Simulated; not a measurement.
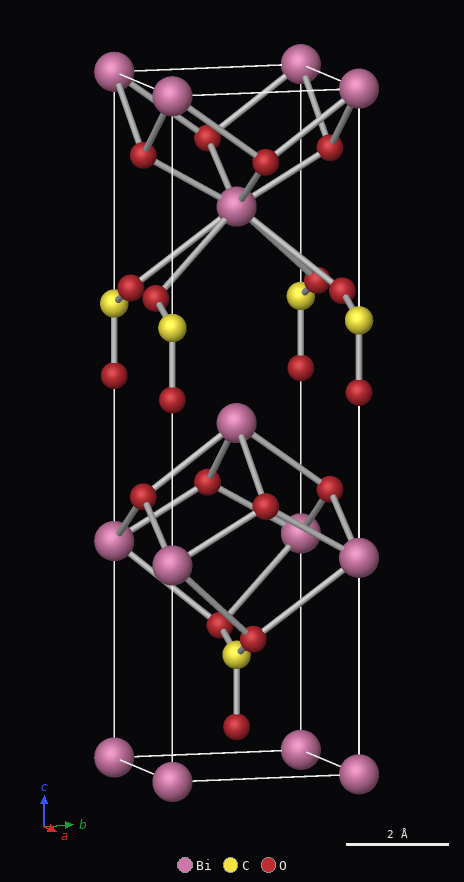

The crystal in a ball-and-stick representation, seen slightly off an axis. The edges of the conventional unit cell are marked.

The lattice constants are a = 3.862 Å, b = 3.865 Å, c = 13.675 Å, α = 90.00°, β = 90.00°, γ = 90.00°.

The composition is Bi2CO5.

Which of the Bravais lattices applies?

Body-centred orthorhombic.

What space-group symmetry does the structure have?

Imm2 (No. 44).

Its origin is a structure as deposited in the Crystallography Open Database. Earlier steps of the study may have refined or changed the cell and positions. The program was used for an electronic-structure calculation on it.

At this level of theory the cell isn't at rest (compressed, at 21 GPa and force components up to 7.1 eV/Å), so its distances can differ from those at equilibrium, the more so the softer the solid.

Cost: the PBE+D3(BJ) single point behind this (8 atoms in its input) took 13 s of wall time on 4 threads (processor not recorded). The program was a development build.
